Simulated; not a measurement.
Start from this file.

```cif
data_structure
_symmetry_space_group_name_H-M 'P 1'
_symmetry_Int_Tables_number 1
_cell_length_a 5.7731
_cell_length_b 5.7731
_cell_length_c 5.7731
_cell_angle_alpha 90.000
_cell_angle_beta 90.000
_cell_angle_gamma 90.000
_cell_volume 192.41
loop_
_atom_site_label
_atom_site_type_symbol
_atom_site_fract_x
_atom_site_fract_y
_atom_site_fract_z
_atom_site_occupancy
In1 In 0.00000 0.00000 0.00000 1
P1 P 0.25000 0.25000 0.25000 1
In2 In 0.00000 0.50000 0.50000 1
P2 P 0.25000 0.75000 0.75000 1
In3 In 0.50000 0.00000 0.50000 1
P3 P 0.75000 0.25000 0.75000 1
In4 In 0.50000 0.50000 0.00000 1
P4 P 0.75000 0.75000 0.25000 1
```

What would you see if this were drawn?

Answer. The structure is one of InP. It belongs to space group F-43m (No. 216) and has a face-centred cubic lattice. Prototype: zinc blende (sphalerite type). Content of the cell: 4 In, 4 P (Z = 4). The polyhedra are InP4 tetrahedra; they share corners. Each In atom has four P in a tetrahedral arrangement at 2.50 Å around it. The P atoms are each bonded to four In in a tetrahedral arrangement at 2.50 Å. The bonds build a three-dimensional framework.

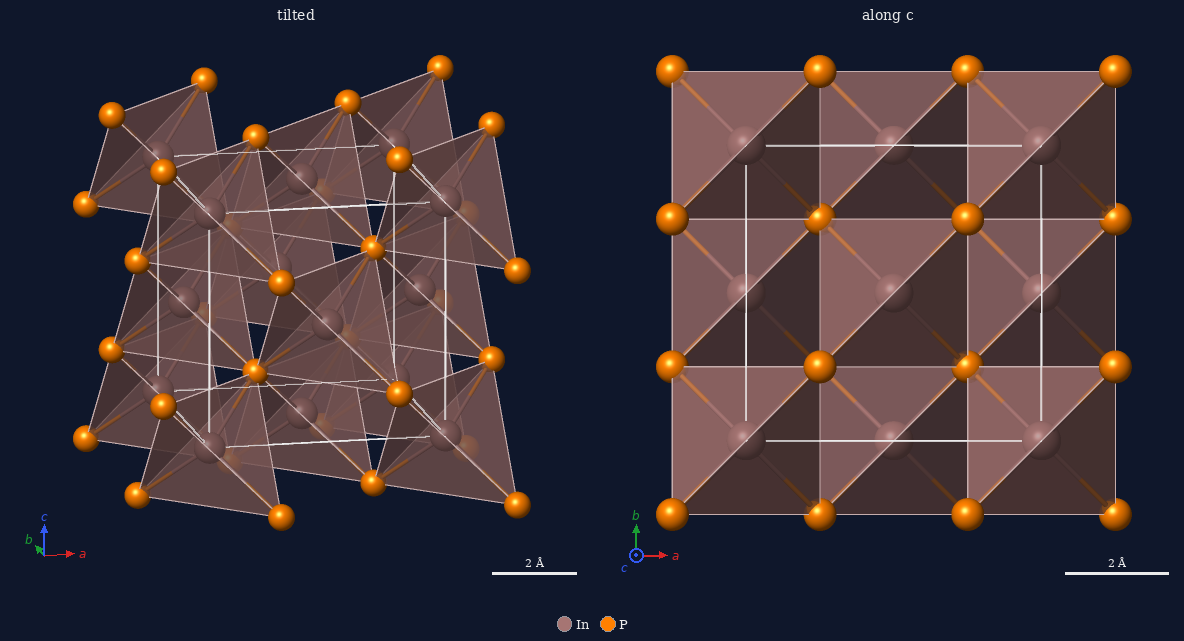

The crystal in a polyhedral representation, seen slightly off an axis and along the c axis. The frame is the conventional unit cell; atoms at its boundary are shown with their periodic copies. Some neighbours outside the box are added. Colours: indium brown, phosphorus orange.

Origin of the cell: a structure as deposited in the Crystallography Open Database. The cell was then strained or its atoms displaced on purpose. The program was used for an electronic-structure calculation on it.

At this level of theory the run's own cell isn't at rest (compressed, at 7 GPa), so its distances can differ from those at equilibrium, the more so the softer the solid.

Cost: the PBE single point behind this (2 atoms in its input) needed 2.5 s on one thread of Arm Neoverse V1, with a peak memory of 0.3 GiB. The command was `dft run input.yaml --threads 1 --pin off --max-ram 2560MiB --backend cpu --events-out ev --progress --plain --runs-dir out`. The host was shared with other jobs. The program was a development build.
